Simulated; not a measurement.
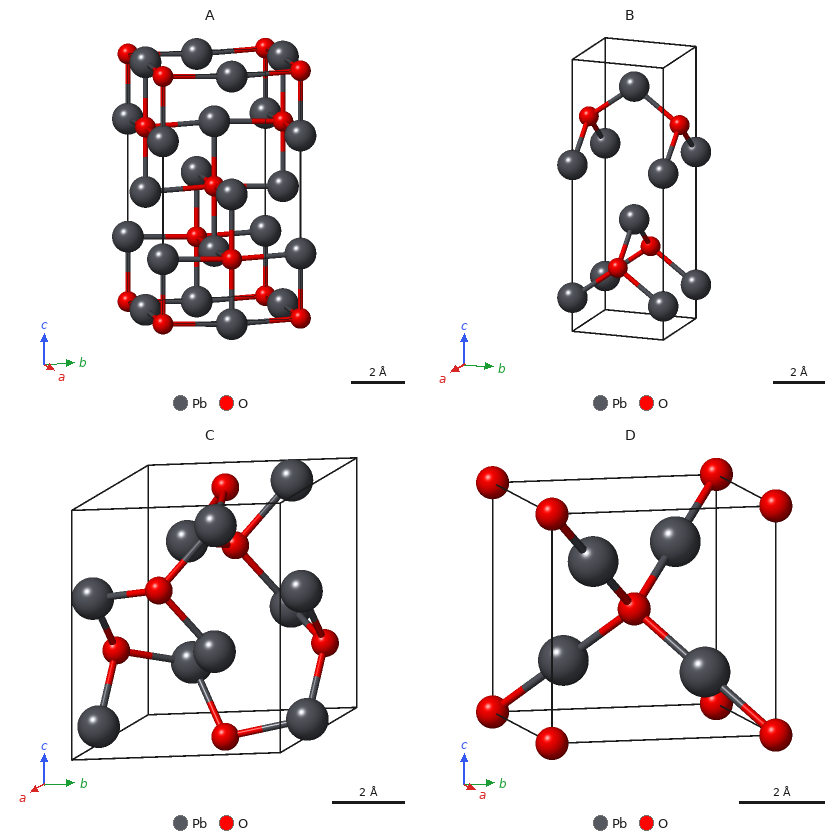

Four structures of Pb2O, each relaxed to rest (conventional cells in solid outline, small ones repeated, each panel with its own scale). Method: DFT PBE, scalar-relativistic, plane waves, PAW, without spin polarisation.

Name the structure in each panel.

Answer. A: 12 atoms a cell on a body-centred tetragonal lattice, I4_1/amd; B: 6 atoms a cell on a primitive orthorhombic lattice, Pmmn; C: 9 atoms a cell on a primitive hexagonal lattice, P3_121; D: cuprite (Cu₂O) type, Pn-3m.

Rank them by energy, lowest first.

Answer. B, then A (+17 meV/atom), C (+65 meV/atom) and D (+134 meV/atom), energies at zero smearing.

Collect the results in a table.

Answer.
| panel | structure | E − E(lowest) (meV/atom) | volume (Å³/atom) | gap (eV) |
| --- | --- | --- | --- | --- |
| B | Pmmn | 0 | 25.5 | metal |
| A | I4_1/amd | 17 | 22.7 | metal |
| C | P3_121 | 65 | 24.5 | metal |
| D | Pn-3m | 134 | 27.4 | metal |

Some of these may be structure types tried for this composition rather than known phases, and the most stable form need not be among them. Gaps are taken on the k-mesh, the band path or extra points of each run.

Run times: 4 timed runs behind this (PBE cell relaxation; inputs of 6 to 9 atoms) took 2.1 to 4.8 min of wall time each, on one thread of various Arm Neoverse and Intel Xeon processors. Launch command: `dft run input.yaml --threads 1 --pin off --max-ram 2560MiB --backend cpu --events-out ev --progress --plain --runs-dir out`. The hosts were shared, and the program was a development build.
